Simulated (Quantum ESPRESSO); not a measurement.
**Run report: PdTe2, band-structure run (part 1 of 3)**

- system: PdTe2 (P-3m1, 3 atoms in the cell)
- method: Kohn-Sham DFT of a periodic cell, r2SCAN, SG15 PBE 1.2, no spin polarisation (Quantum ESPRESSO 7.5)

The structure derives from an entry of the Crystallography Open Database.

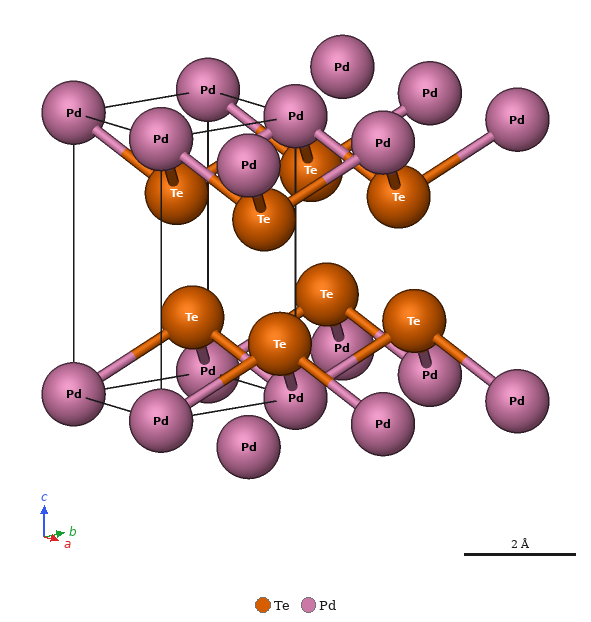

Fig. 1: The structure (ball-and-stick view of the cell of the calculation, repeated 2 × 2 × 1, seen slightly off an axis). Near neighbours in the crystal (not all of them lie inside the picture): Te has 3 Pd at 2.66 Å; Pd has 6 Te at 2.66 Å.

The input:
```
&CONTROL
  calculation = 'scf'
  prefix = 'pwscf'
  outdir = './tmp'
  pseudo_dir = './pseudo'
  tprnfor = .true.
  tstress = .true.
  disk_io = 'low'
/
&SYSTEM
  ibrav = 0
  celldm(1) = 8
  nat = 3
  ntyp = 2
  ecutwfc = 70
  nbnd = 34
  input_dft = 'r2scan'
  occupations = 'smearing'
  smearing = 'fd'
  degauss = 0.00367493
  nosym = .true.
/
&ELECTRONS
  conv_thr = 1d-08
  electron_maxstep = 120
  mixing_beta = 0.5
/
ATOMIC_SPECIES
Te   127.6000 Te_ONCV_PBE-1.2.upf
Pd   106.4200 Pd_ONCV_PBE-1.2.upf
CELL_PARAMETERS alat
  0.9534849377565   0.0000000000000   0.0000000000000
 -0.4767424688782   0.8257421782286   0.0000000000000
  0.0000000000000   0.0000000000000   1.2108892575071
ATOMIC_POSITIONS crystal
Te     0.6666666667    0.3333333333    0.7500000000
Te     0.3333333333    0.6666666667    0.2500000000
Pd     0.0000000000    0.0000000000    0.0000000000
K_POINTS automatic
6 6 4 0 0 0
```

File bands.in:
```
&CONTROL
  calculation = 'bands'
  prefix = 'pwscf'
  outdir = './tmp'
  pseudo_dir = './pseudo'
  disk_io = 'low'
  verbosity = 'high'
/
&SYSTEM
  ibrav = 0
  celldm(1) = 8
  nat = 3
  ntyp = 2
  ecutwfc = 70
  nbnd = 34
  input_dft = 'r2scan'
  occupations = 'smearing'
  smearing = 'fd'
  degauss = 0.00367493
  nosym = .true.
/
&ELECTRONS
  conv_thr = 1d-08
  electron_maxstep = 120
  mixing_beta = 0.5
  diago_full_acc = .true.
  startingwfc = 'random'
/
ATOMIC_SPECIES
Te   127.6000 Te_ONCV_PBE-1.2.upf
Pd   106.4200 Pd_ONCV_PBE-1.2.upf
CELL_PARAMETERS alat
  0.9534849377565   0.0000000000000   0.0000000000000
 -0.4767424688782   0.8257421782286   0.0000000000000
  0.0000000000000   0.0000000000000   1.2108892575071
ATOMIC_POSITIONS crystal
Te     0.6666666667    0.3333333333    0.7500000000
Te     0.3333333333    0.6666666667    0.2500000000
Pd     0.0000000000    0.0000000000    0.0000000000
K_POINTS crystal
60
 0.0000000000  0.0000000000  0.0000000000 1
 0.0714285714  0.0000000000  0.0000000000 1
 0.1428571429  0.0000000000  0.0000000000 1
 0.2142857143  0.0000000000  0.0000000000 1
 0.2857142857  0.0000000000  0.0000000000 1
 0.3571428571  0.0000000000  0.0000000000 1
 0.4285714286  0.0000000000  0.0000000000 1
 0.5000000000  0.0000000000  0.0000000000 1
 0.4583333333  0.0833333333  0.0000000000 1
 0.4166666667  0.1666666667  0.0000000000 1
 0.3750000000  0.2500000000  0.0000000000 1
 0.3333333333  0.3333333333  0.0000000000 1
 0.2962962963  0.2962962963  0.0000000000 1
 0.2592592593  0.2592592593  0.0000000000 1
 0.2222222222  0.2222222222  0.0000000000 1
 0.1851851852  0.1851851852  0.0000000000 1
 0.1481481481  0.1481481481  0.0000000000 1
 0.1111111111  0.1111111111  0.0000000000 1
 0.0740740741  0.0740740741  0.0000000000 1
 0.0370370370  0.0370370370  0.0000000000 1
 0.0000000000  0.0000000000  0.0000000000 1
 0.0000000000  0.0000000000  0.1000000000 1
 0.0000000000  0.0000000000  0.2000000000 1
 0.0000000000  0.0000000000  0.3000000000 1
 0.0000000000  0.0000000000  0.4000000000 1
 0.0000000000  0.0000000000  0.5000000000 1
 0.0625000000  0.0000000000  0.5000000000 1
 0.1250000000  0.0000000000  0.5000000000 1
 0.1875000000  0.0000000000  0.5000000000 1
 0.2500000000  0.0000000000  0.5000000000 1
 0.3125000000  0.0000000000  0.5000000000 1
 0.3750000000  0.0000000000  0.5000000000 1
 0.4375000000  0.0000000000  0.5000000000 1
 0.5000000000  0.0000000000  0.5000000000 1
 0.4583333333  0.0833333333  0.5000000000 1
 0.4166666667  0.1666666667  0.5000000000 1
 0.3750000000  0.2500000000  0.5000000000 1
 0.3333333333  0.3333333333  0.5000000000 1
 0.3000000000  0.3000000000  0.5000000000 1
 0.2666666667  0.2666666667  0.5000000000 1
 0.2333333333  0.2333333333  0.5000000000 1
 0.2000000000  0.2000000000  0.5000000000 1
 0.1666666667  0.1666666667  0.5000000000 1
 0.1333333333  0.1333333333  0.5000000000 1
 0.1000000000  0.1000000000  0.5000000000 1
 0.0666666667  0.0666666667  0.5000000000 1
 0.0333333333  0.0333333333  0.5000000000 1
 0.0000000000  0.0000000000  0.5000000000 1
 0.5000000000  0.0000000000  0.5000000000 1
 0.5000000000  0.0000000000  0.4000000000 1
 0.5000000000  0.0000000000  0.3000000000 1
 0.5000000000  0.0000000000  0.2000000000 1
 0.5000000000  0.0000000000  0.1000000000 1
 0.5000000000  0.0000000000  0.0000000000 1
 0.3333333333  0.3333333333  0.0000000000 1
 0.3333333333  0.3333333333  0.1000000000 1
 0.3333333333  0.3333333333  0.2000000000 1
 0.3333333333  0.3333333333  0.3000000000 1
 0.3333333333  0.3333333333  0.4000000000 1
 0.3333333333  0.3333333333  0.5000000000 1
```

Launch command:
```bash
OMP_NUM_THREADS=1 mpirun -n 2 pw.x -nk 2 -in pw.in > pw.out
OMP_NUM_THREADS=1 mpirun -n 2 pw.x -nk 2 -in bands.in > bands.out
```

Output:
```
This program is part of the open-source Quantum ESPRESSO suite
     for quantum simulation of materials; please cite
         "P. Giannozzi et al., J. Phys.:Condens. Matter 21 395502 (2009);
         "P. Giannozzi et al., J. Phys.:Condens. Matter 29 465901 (2017);
         "P. Giannozzi et al., J. Chem. Phys. 152 154105 (2020);
          URL
     in publications or presentations arising from this work. More details at

     IMPORTANT: XC functional enforced from input :
     Exchange-correlation= R2SCAN
                           (   0   0   0   0   0 497 498)
     Any further DFT definition will be discarded
     Please, verify this is what you really want

     K-points division:     npool     =       2
     Subspace diagonalization in iterative solution of the eigenvalue problem:
     a serial algorithm will be used

     G-vector sticks info
     --------------------
     sticks:   dense  smooth     PW     G-vecs:    dense   smooth      PW
     Sum        1135    1135    349                38721    38721    6485

     Using Slab Decomposition

     bravais-lattice index     =            0
     lattice parameter (alat)  =       8.0000  a.u.
     unit-cell volume          =     488.1268 (a.u.)^3
     number of atoms/cell      =            3
     number of atomic types    =            2
     number of electrons       =        50.00
     number of Kohn-Sham states=           34
     kinetic-energy cutoff     =      70.0000  Ry
     charge density cutoff     =     280.0000  Ry
     scf convergence threshold =      1.0E-08
     mixing beta               =       0.5000
     number of iterations used =            8  plain     mixing
     Exchange-correlation= R2SCAN
                           (   0   0   0   0   0 497 498)

     celldm(1)=   8.000000  celldm(2)=   0.000000  celldm(3)=   0.000000
     celldm(4)=   0.000000  celldm(5)=   0.000000  celldm(6)=   0.000000

     crystal axes: (cart. coord. in units of alat)
               a(1) = (   0.953485   0.000000   0.000000 )
               a(2) = (  -0.476742   0.825742   0.000000 )
               a(3) = (   0.000000   0.000000   1.210889 )

     reciprocal axes: (cart. coord. in units 2 pi/alat)
               b(1) = (  1.048784  0.605516 -0.000000 )
               b(2) = (  0.000000  1.211032  0.000000 )
               b(3) = (  0.000000 -0.000000  0.825839 )

     PseudoPot. # 1 for Te read from file:
     Te_ONCV_PBE-1.2.upf
     Pseudo is Norm-conserving, Zval = 16.0
     Generated using ONCVPSP code by D. R. Hamann
     Using radial grid of  602 points,  6 beta functions with:
                l(1) =   0
                l(2) =   0
                l(3) =   1
                l(4) =   1
                l(5) =   2
                l(6) =   2

     PseudoPot. # 2 for Pd read from file:
     Pd_ONCV_PBE-1.2.upf
     Pseudo is Norm-conserving, Zval = 18.0
     Generated using ONCVPSP code by D. R. Hamann
     Using radial grid of  602 points,  6 beta functions with:
                l(1) =   0
                l(2) =   0
                l(3) =   1
                l(4) =   1
                l(5) =   2
                l(6) =   2

     atomic species   valence    mass     pseudopotential
     Te               16.00   127.60000     Te( 1.00)
     Pd               18.00   106.42000     Pd( 1.00)

     No symmetry found

   Cartesian axes

     site n.     atom                  positions (alat units)
         1        Te     tau(   1) = (   0.4767425   0.2752474   0.9081669  )
         2        Te     tau(   2) = (  -0.0000000   0.5504948   0.3027223  )
         3        Pd     tau(   3) = (   0.0000000   0.0000000   0.0000000  )

     number of k points=    76  Fermi-Dirac smearing, width (Ry)=  0.0037
                       cart. coord. in units 2pi/alat
        k(    1) = (   0.0000000   0.0000000   0.0000000), wk =   0.0138889
        k(    2) = (   0.0000000   0.0000000   0.2064598), wk =   0.0277778
        k(    3) = (   0.0000000   0.0000000  -0.4129197), wk =   0.0138889
        k(    4) = (   0.0000000   0.2018386   0.0000000), wk =   0.0277778
        k(    5) = (   0.0000000   0.2018386   0.2064598), wk =   0.0277778
        k(    6) = (   0.0000000   0.2018386  -0.4129197), wk =   0.0277778
        k(    7) = (   0.0000000   0.2018386  -0.2064598), wk =   0.0277778
        k(    8) = (   0.0000000   0.4036773   0.0000000), wk =   0.0277778
        k(    9) = (   0.0000000   0.4036773   0.2064598), wk =   0.0277778
        k(   10) = (   0.0000000   0.4036773  -0.4129197), wk =   0.0277778
        k(   11) = (   0.0000000   0.4036773  -0.2064598), wk =   0.0277778
        k(   12) = (   0.0000000  -0.6055159   0.0000000), wk =   0.0138889
        k(   13) = (   0.0000000  -0.6055159   0.2064598), wk =   0.0277778
        k(   14) = (   0.0000000  -0.6055159  -0.4129197), wk =   0.0138889
        k(   15) = (   0.1747974   0.1009193   0.0000000), wk =   0.0277778
        k(   16) = (   0.1747974   0.1009193   0.2064598), wk =   0.0277778
        k(   17) = (   0.1747974   0.1009193  -0.4129197), wk =   0.0277778
        k(   18) = (   0.1747974   0.1009193  -0.2064598), wk =   0.0277778
        k(   19) = (   0.1747974   0.3027579   0.0000000), wk =   0.0277778
        k(   20) = (   0.1747974   0.3027579   0.2064598), wk =   0.0277778
        k(   21) = (   0.1747974   0.3027579  -0.4129197), wk =   0.0277778
        k(   22) = (   0.1747974   0.3027579  -0.2064598), wk =   0.0277778
        k(   23) = (   0.1747974   0.5045966   0.0000000), wk =   0.0277778
        k(   24) = (   0.1747974   0.5045966   0.2064598), wk =   0.0277778
        k(   25) = (   0.1747974   0.5045966  -0.4129197), wk =   0.0277778
        k(   26) = (   0.1747974   0.5045966  -0.2064598), wk =   0.0277778
        k(   27) = (   0.1747974  -0.5045966   0.0000000), wk =   0.0277778
        k(   28) = (   0.1747974  -0.5045966   0.2064598), wk =   0.0277778
        k(   29) = (   0.1747974  -0.5045966  -0.4129197), wk =   0.0277778
        k(   30) = (   0.1747974  -0.5045966  -0.2064598), wk =   0.0277778
        k(   31) = (   0.1747974  -0.3027579   0.0000000), wk =   0.0277778
        k(   32) = (   0.1747974  -0.3027579   0.2064598), wk =   0.0277778
        k(   33) = (   0.1747974  -0.3027579  -0.4129197), wk =   0.0277778
        k(   34) = (   0.1747974  -0.3027579  -0.2064598), wk =   0.0277778
        k(   35) = (   0.1747974  -0.1009193   0.0000000), wk =   0.0277778
        k(   36) = (   0.1747974  -0.1009193   0.2064598), wk =   0.0277778
        k(   37) = (   0.1747974  -0.1009193  -0.4129197), wk =   0.0277778
        k(   38) = (   0.1747974  -0.1009193  -0.2064598), wk =   0.0277778
        k(   39) = (   0.3495948   0.2018386   0.0000000), wk =   0.0277778
        k(   40) = (   0.3495948   0.2018386   0.2064598), wk =   0.0277778
        k(   41) = (   0.3495948   0.2018386  -0.4129197), wk =   0.0277778
        k(   42) = (   0.3495948   0.2018386  -0.2064598), wk =   0.0277778
        k(   43) = (   0.3495948   0.4036773   0.0000000), wk =   0.0277778
        k(   44) = (   0.3495948   0.4036773   0.2064598), wk =   0.0277778
        k(   45) = (   0.3495948   0.4036773  -0.4129197), wk =   0.0277778
        k(   46) = (   0.3495948   0.4036773  -0.2064598), wk =   0.0277778
        k(   47) = (   0.3495948   0.6055159   0.0000000), wk =   0.0277778
        k(   48) = (   0.3495948   0.6055159   0.2064598), wk =   0.0277778
        k(   49) = (   0.3495948   0.6055159  -0.4129197), wk =   0.0277778
        k(   50) = (   0.3495948   0.6055159  -0.2064598), wk =   0.0277778
        k(   51) = (   0.3495948  -0.4036773   0.0000000), wk =   0.0277778
        k(   52) = (   0.3495948  -0.4036773   0.2064598), wk =   0.0277778
        k(   53) = (   0.3495948  -0.4036773  -0.4129197), wk =   0.0277778
        k(   54) = (   0.3495948  -0.4036773  -0.2064598), wk =   0.0277778
        k(   55) = (   0.3495948  -0.2018386   0.0000000), wk =   0.0277778
        k(   56) = (   0.3495948  -0.2018386   0.2064598), wk =   0.0277778
        k(   57) = (   0.3495948  -0.2018386  -0.4129197), wk =   0.0277778
        k(   58) = (   0.3495948  -0.2018386  -0.2064598), wk =   0.0277778
        k(   59) = (   0.3495948  -0.0000000   0.0000000), wk =   0.0277778
        k(   60) = (   0.3495948  -0.0000000   0.2064598), wk =   0.0277778
        k(   61) = (   0.3495948  -0.0000000  -0.4129197), wk =   0.0277778
        k(   62) = (   0.3495948  -0.0000000  -0.2064598), wk =   0.0277778
        k(   63) = (  -0.5243921  -0.3027579   0.0000000), wk =   0.0138889
        k(   64) = (  -0.5243921  -0.3027579   0.2064598), wk =   0.0277778
        k(   65) = (  -0.5243921  -0.3027579  -0.4129197), wk =   0.0138889
        k(   66) = (  -0.5243921  -0.1009193   0.0000000), wk =   0.0277778
        k(   67) = (  -0.5243921  -0.1009193   0.2064598), wk =   0.0277778
        k(   68) = (  -0.5243921  -0.1009193  -0.4129197), wk =   0.0277778
        k(   69) = (  -0.5243921  -0.1009193  -0.2064598), wk =   0.0277778
        k(   70) = (  -0.5243921   0.1009193   0.0000000), wk =   0.0277778
        k(   71) = (  -0.5243921   0.1009193   0.2064598), wk =   0.0277778
        k(   72) = (  -0.5243921   0.1009193  -0.4129197), wk =   0.0277778
        k(   73) = (  -0.5243921   0.1009193  -0.2064598), wk =   0.0277778
        k(   74) = (  -0.5243921  -0.9082738   0.0000000), wk =   0.0138889
        k(   75) = (  -0.5243921  -0.9082738   0.2064598), wk =   0.0277778
        k(   76) = (  -0.5243921  -0.9082738  -0.4129197), wk =   0.0138889

     Dense  grid:    38721 G-vectors     FFT dimensions: (  45,  45,  54)

     WARNING: libxc functional with ID  497 depends
      on external parameters: check the user_guide of
      QE if you need to modify them or to check their
      default values.

     WARNING: libxc functional with ID  498 depends
      on external parameters: check the user_guide of
      QE if you need to modify them or to check their
      default values.

     Initial potential from superposition of free atoms

     starting charge      49.8776, renormalised to      50.0000
     Starting wfcs are random

     Self-consistent Calculation

     iteration #  1     ecut=    70.00 Ry     beta= 0.50
     Davidson diagonalization with overlap
     ethr =  1.00E-02,  avg # of iterations =  9.4

     total energy              =    -600.93384597 Ry
     estimated scf accuracy    <     107.59249267 Ry

     iteration #  2     ecut=    70.00 Ry     beta= 0.50
     Davidson diagonalization with overlap
     ethr =  1.00E-02,  avg # of iterations =  1.0

     total energy              =    -600.75345674 Ry
     estimated scf accuracy    <      35.54113103 Ry

     iteration #  3     ecut=    70.00 Ry     beta= 0.50
     Davidson diagonalization with overlap
     ethr =  1.00E-02,  avg # of iterations =  2.0

     total energy              =    -601.07113988 Ry
     estimated scf accuracy    <      20.37814579 Ry

     iteration #  4     ecut=    70.00 Ry     beta= 0.50
     Davidson diagonalization with overlap
     ethr =  1.00E-02,  avg # of iterations =  1.1

     total energy              =    -601.23832514 Ry
     estimated scf accuracy    <       2.66275341 Ry

     iteration #  5     ecut=    70.00 Ry     beta= 0.50
     Davidson diagonalization with overlap
     ethr =  5.33E-03,  avg # of iterations =  1.0

     total energy              =    -601.32881199 Ry
     estimated scf accuracy    <       0.01189902 Ry

     iteration #  6     ecut=    70.00 Ry     beta= 0.50
     Davidson diagonalization with overlap
     ethr =  2.38E-05,  avg # of iterations =  5.9

     total energy              =    -601.33072577 Ry
     estimated scf accuracy    <       0.01129753 Ry

     iteration #  7     ecut=    70.00 Ry     beta= 0.50
     Davidson diagonalization with overlap
     ethr =  2.26E-05,  avg # of iterations =  1.0

     total energy              =    -601.32977211 Ry
     estimated scf accuracy    <       0.00589191 Ry

     iteration #  8     ecut=    70.00 Ry     beta= 0.50
     Davidson diagonalization with overlap
     ethr =  1.18E-05,  avg # of iterations =  2.0

     total energy              =    -601.33046292 Ry
     estimated scf accuracy    <       0.00468297 Ry

     iteration #  9     ecut=    70.00 Ry     beta= 0.50
     Davidson diagonalization with overlap
     ethr =  9.37E-06,  avg # of iterations =  1.0

     total energy              =    -601.33076322 Ry
     estimated scf accuracy    <       0.00026865 Ry

     iteration # 10     ecut=    70.00 Ry     beta= 0.50
     Davidson diagonalization with overlap
     ethr =  5.37E-07,  avg # of iterations =  1.4

     total energy              =    -601.33076435 Ry
     estimated scf accuracy    <       0.00003791 Ry

     iteration # 11     ecut=    70.00 Ry     beta= 0.50
     Davidson diagonalization with overlap
     ethr =  7.58E-08,  avg # of iterations =  1.0
```

Time and hardware: the r2SCAN band structure behind this (3 atoms in its input) took 13 min of wall time on 2 MPI ranks of Arm Neoverse V1. The host was shared with other jobs.
